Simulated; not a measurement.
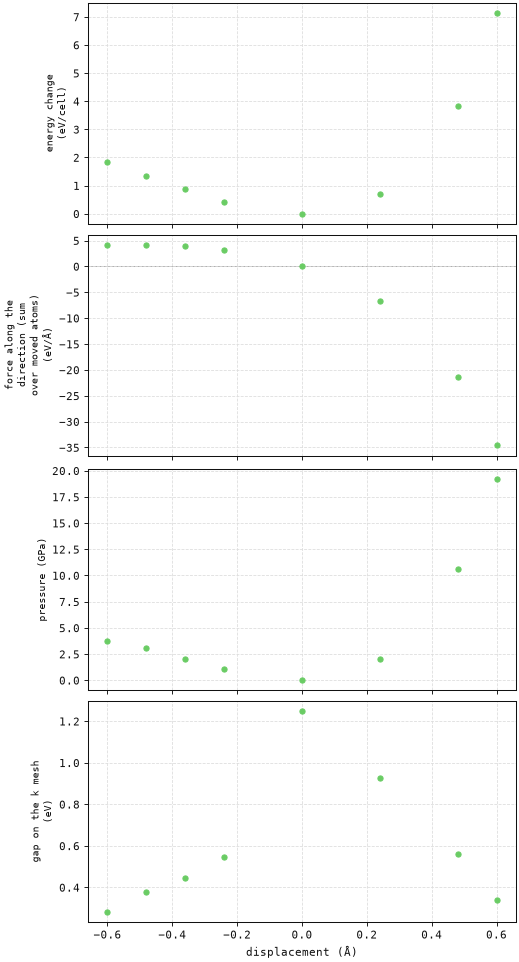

The picture above shows the energy change, force along the direction (sum over moved atoms), pressure and gap on the k mesh against displacement for BP, space group F-43m (No. 216).

Structure:
```
CELL_PARAMETERS angstrom
4.54830 0.00000 0.00000
0.00000 -4.54830 0.00000
0.00000 0.00000 -4.54830
ATOMIC_POSITIONS crystal
B 0.00000 0.00000 0.00000
B 0.50000 0.50000 0.00000
B 0.50000 0.00000 0.50000
B 0.00000 0.50000 0.50000
P 0.75000 0.75000 0.75000
P 0.25000 0.25000 0.75000
P 0.25000 0.75000 0.25000
P 0.75000 0.25000 0.25000
```

How it was computed, with an electronic-structure code: one atom of a crystal moved along a line, all else fixed, by plane-wave density functional theory with PAW datasets, free energies less that of the undisturbed cell, pressure positive in compression; scalar-relativistic. Level: PBE, no spin polarisation.

wave cutoff 420 eV; k mesh 6×6×6; occupations Gaussian; smearing width 0.05 eV; k shift (0, 0, 0) (mesh steps); start relaxed; moved atom 1; direction (−0.5774, 0.5774, 0.5774) (Cartesian unit vector).

The points at displacement −0.12 Å and 0.36 Å are left out of the plot. What values does the calculation give there?

```tsv
displacement (Å)	energy change (eV/cell)	force along the direction (sum over moved atoms) (eV/Å)	pressure (GPa)	gap on the k mesh (eV)
-0.12	0.12	1.9	0.3	0.957
0.36	1.85	-12.6	5.2	0.747
```

Time and hardware: 10 of the runs behind this (PBE single point; inputs of 8 atoms) needed 5.2 to 8.9 s of wall time each (median 6.4 s), on one thread of Arm Neoverse V2. Launch command: `dft run input.yaml --threads 1 --pin off --max-ram 2560MiB --backend cpu --events-out ev --progress --plain --runs-dir out`. The hosts were shared, and the program was a development build.
